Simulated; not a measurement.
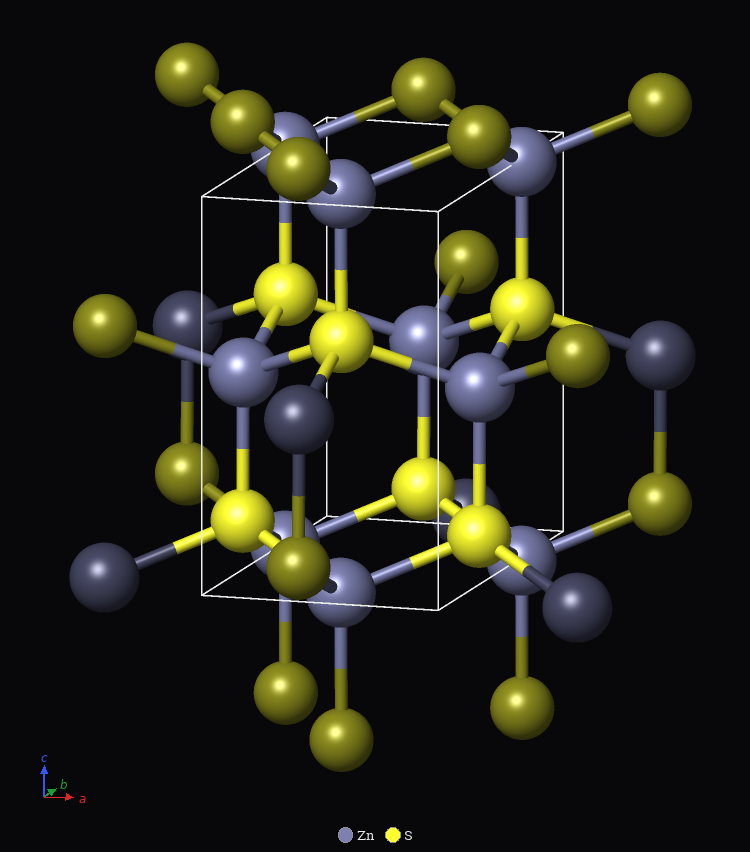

Structure drawing (ball-and-stick), viewed slightly off an axis. The frame is the conventional unit cell; atoms at its boundary are shown with their periodic copies. Every bond is drawn to its end, so some atoms lie outside the box, in fainter colours.

ZnS, space group Cmc2_1 (No. 36), a = 3.805 Å, b = 6.345 Å, c = 6.244 Å, α = 90.00°, β = 90.00°, γ = 90.00°. The structure comes from a structure as deposited in the Crystallography Open Database. The cell was then strained or its atoms displaced on purpose. The program was used for an electronic-structure calculation on it.

This one geometry was computed with an electronic-structure code (DFT, plane waves, PAW) at three levels of theory: r2SCAN, HSE06 and PBE. It was relaxed with r2SCAN and then strained.

**Which level gives the highest pressure at this volume, and what does that say about its equilibrium volume?**

Highest: PBE (5.4 GPa), which points to the largest equilibrium volume. Lowest, with the smallest volume: r2SCAN (3.2 GPa). Levels within 0.5 GPa of each other can't be told apart.

**How does the band gap change with the level of theory?**

PBE: a gap of 2.23 eV, direct; r2SCAN: a gap of 2.80 eV, direct; HSE06: a gap of 3.46 eV, direct.

**Collect the results in a table.**

| level | cutoff (eV) | k-mesh of the run's cell | gap (eV) | pressure (GPa) |
| --- | --- | --- | --- | --- |
| r2SCAN | 500 | 12×12×4 | 2.80 | 3.2 |
| HSE06 | 420 | 6×6×4 | 3.46 | 4.9 |
| PBE | 420 | 12×12×4 | 2.23 | 5.4 |

Gaps are taken on the k-mesh or band path of each run.

Wall time of the runs with 4 atoms in the input: PBE single point, 3.2 s; r2SCAN single point, 7.1 s; HSE06 single point, 53 s. They ran on 4 threads of Intel Xeon 6975P-C (Granite Rapids). Launch command: `dft run input.yaml --threads 4 --pin off --max-ram 4608MiB --backend cpu --events-out ev --progress --plain --runs-dir out`. This isn't a like-for-like benchmark. The hosts were shared with other jobs. The program was a development build.
